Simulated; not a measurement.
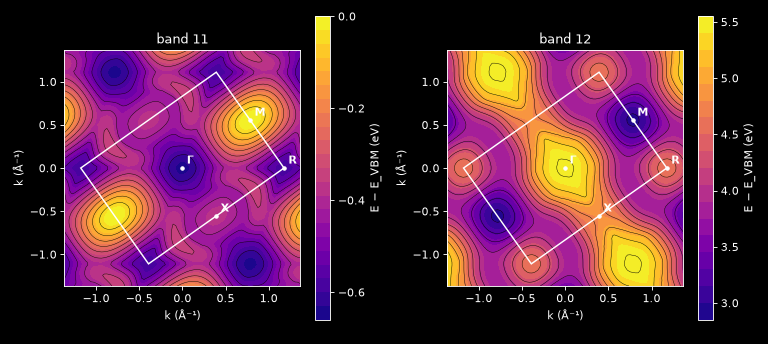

Two bands of CsCaH3 (Pm-3m) over the plane through Γ, R and M: the highest mostly filled and the lowest mostly empty one.

Theory: DFT PBEsol, scalar-relativistic, plane waves, PAW; levels and slopes on a dense k mesh at the converged density. No spin polarisation. k mesh for the levels: 24×24×24. The geometry was not relaxed. The cell comes from a database of computed structures, not from a measurement.

**Give both levels and their distance at the named points.**

```csv
point,lower band (eV),upper band (eV),distance (eV)
Γ,−0.64,5.54,6.18
R,−0.59,4.61,5.20
M,0.00,2.95,2.95
X,−0.38,4.81,5.18
```

**Where are the band edges of the whole zone?**

The valence band has three equivalent maxima at M, two bands meeting there; the conduction band has three equivalent minima at M, principal masses 0.44, 0.44 and 0.48 mₑ. The gap is direct, 2.95 eV at this level of theory (semilocal functionals give gaps that are too small, and can reorder valleys that lie close).

Spin-orbit coupling, left out here, can change the gap, its kind, the place of the band edges and the masses, since the compound holds Cs.

Timing: the run behind this (5 atoms in its input) took 30 s (wall time) on 2 threads of Arm Neoverse N1, with a peak memory of 0.61 GiB. Launch command: `dft run input.yaml --threads 2 --pin off --max-ram 5120MiB --backend cpu --events-out ev --progress --plain --runs-dir out`. The host was shared, and the program was a development build.
